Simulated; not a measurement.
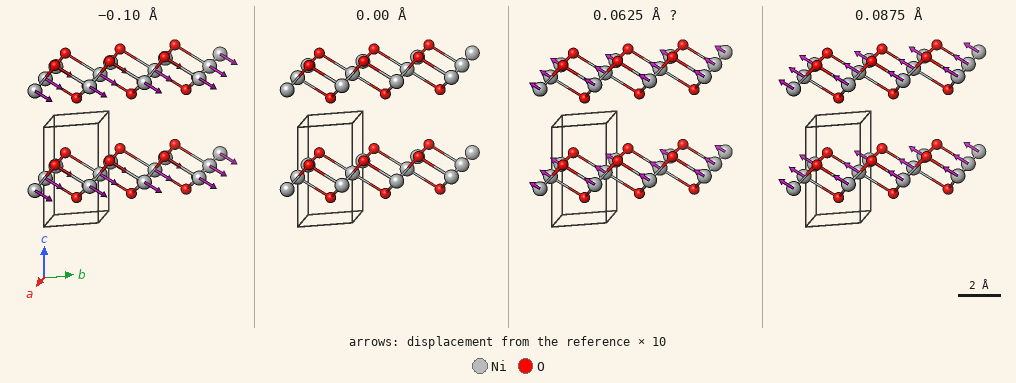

A scan of crystalline NiO2 (P-3m1): the whole Ni sublattice is shifted rigidly, towards the nearest copy of atom 2 (O) at 1.859 Å, all else fixed. The picture is a ball-and-stick view of the cell of the calculation, repeated 2 × 3 × 2 with one cell outlined, seen slightly off an axis. Purple arrows: displacements from the reference.

All numbers below come from DFT PBEsol, scalar-relativistic, plane waves, PAW. (plane-wave cutoff 420 eV; k-point mesh 12 × 12 × 6; occupations gaussian; smearing width 0.05 eV; no spin polarisation). Energies (free energies at the smearing named) are counted from the relaxed crystal.

```
displacement (Å)  E − E(ref) (meV/cell)
         −0.1000                  137.3
         −0.0500                   34.0
          0.0000                    0.0
          0.0125                    2.1
          0.0250                    8.5
          0.0375                   19.1
          0.0625                      ?
          0.0750                   76.8
          0.0875                  104.8
```

Question: Fill in the missing row.

Answer: A straight line between the two neighbours gives 57.6 meV/cell. A cubic through the four nearest rows (0.0250, 0.0375, 0.0750, 0.0875) gives, with Lagrange weights, (−0.2000)(8.5) + (0.5000)(19.1) + (1.0000)(76.8) + (−0.3000)(104.8) = 53.2 meV/cell. The calculation gives 53.2 meV/cell, so the cubic is right to the digits shown and the straight line 4.4 meV/cell too high, as the curve bends upwards here.

The whole profile:

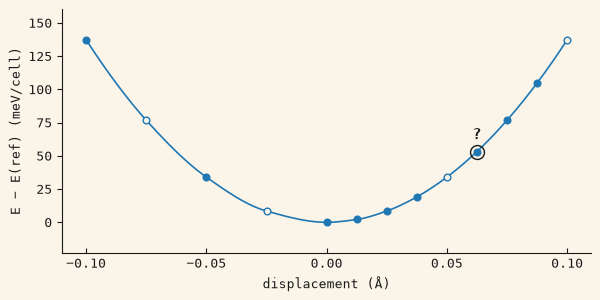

Cost: 9 of the runs behind this (PBEsol single point; inputs of 3 atoms) took 3 to 7.5 s of wall time each (median 6.8 s), on one thread of Intel Xeon 6975P-C (Granite Rapids). Launch command: `dft run input.yaml --threads 1 --pin off --max-ram 2560MiB --backend cpu --events-out ev --progress --plain --runs-dir out`. The hosts were shared, so the times are rough. The program was a development build.
